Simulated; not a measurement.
The calculation's input:

```
crystal:
  lattice:
    - [6.40810393, 0.0, 0.0]
    - [0.0, 3.87964277, 0.0]
    - [0.0, 0.0, 7.66379463]
  atoms:
    - { symbol: Pb, position: [0.25507947, 0.25, 0.89405554] }
    - { symbol: Pb, position: [0.74492053, 0.75, 0.10594446] }
    - { symbol: Pb, position: [0.75507947, 0.25, 0.60594446] }
    - { symbol: Pb, position: [0.24492053, 0.75, 0.39405554] }
    - { symbol: F, position: [0.47409676, 0.25, 0.15347941] }
    - { symbol: F, position: [0.52590324, 0.75, 0.84652059] }
    - { symbol: F, position: [0.97409676, 0.25, 0.34652059] }
    - { symbol: F, position: [0.02590324, 0.75, 0.65347941] }
    - { symbol: F, position: [0.6407953, 0.75, 0.43486462] }
    - { symbol: F, position: [0.3592047, 0.25, 0.56513538] }
    - { symbol: F, position: [0.1407953, 0.75, 0.06513538] }
    - { symbol: F, position: [0.8592047, 0.25, 0.93486462] }
basis:
  ecutwfc: 420
kpoints:
  mp_grid: { grid: [4, 6, 4] }
hamiltonian:
  xc: pbe
scf:
  occupations: { method: gaussian, width: 0.02 }
output:
  forces: true
  stress: true
  eigenvalues: true
  write_density: true
  write_potential: true
  elf: true
  volumetric_format: npy
relax:
  adjacent_minimum: "off"
  f_tol: 0.01
  max_steps: 80
  cell: { stress_tol: 0.05 }
```

Launched as:

```sh
dft run input.yaml --threads 1 --pin off --max-ram 2560MiB --backend cpu --events-out ev --progress --plain --runs-dir out
```

Below, planes, directions and counts refer to the conventional cell (a = 6.58 Å, b = 3.95 Å, c = 7.83 Å, α = 90.00°, β = 90.00°, γ = 90.00°).

The fields are those of the run's last geometry, not of the input's.

Space group Pnma; a structure from a database of computed crystals, not necessarily the ambient phase; started from the database_62 prototype, which need not be the ambient phase.

All numbers below come from DFT PBE, scalar-relativistic, plane waves, PAW.

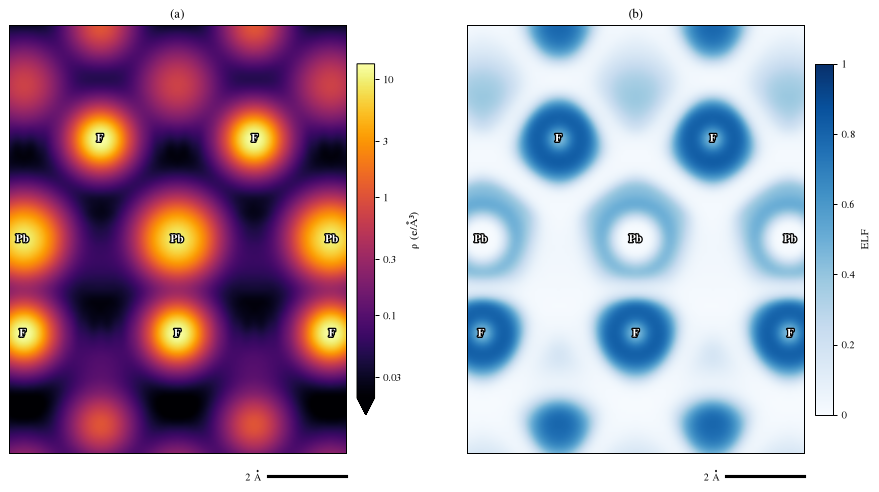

PbF$_{2}$. (a) valence charge density (pseudo); (b) ELF on the (101) plane of the conventional cell.

Core electrons are frozen (PAW), and the valence fields are smoothed inside the atomic spheres.

Interpret the plot.

Answer.
- Atoms in the plane: Pb and F.
- Atoms just off the plane (F, 0.7 Å away) can leave unmarked features too.
- Pb–F (2.41 Å): ρ at the midpoint is about 0.34 e/Å³; the ELF is about 0.15 at the midpoint (no shared electron pair shows on this line).
- Between the atoms the lowest density in this plane is 0.02 e/Å³.
- The ELF also peaks beside F, away from the bonds: lone-pair regions.

Does the calculation give a band gap?

Answer. It is gapped, with a Kohn–Sham gap of 4.4 eV on the k-point mesh (the band edges may lie off the mesh, which would make the gap smaller).

The PBE cell relaxation behind this (12 atoms in its input) took 7.1 min of wall time on one thread of Arm Neoverse V1, with a peak memory of 0.65 GiB. The host was shared, and the program was a development build.
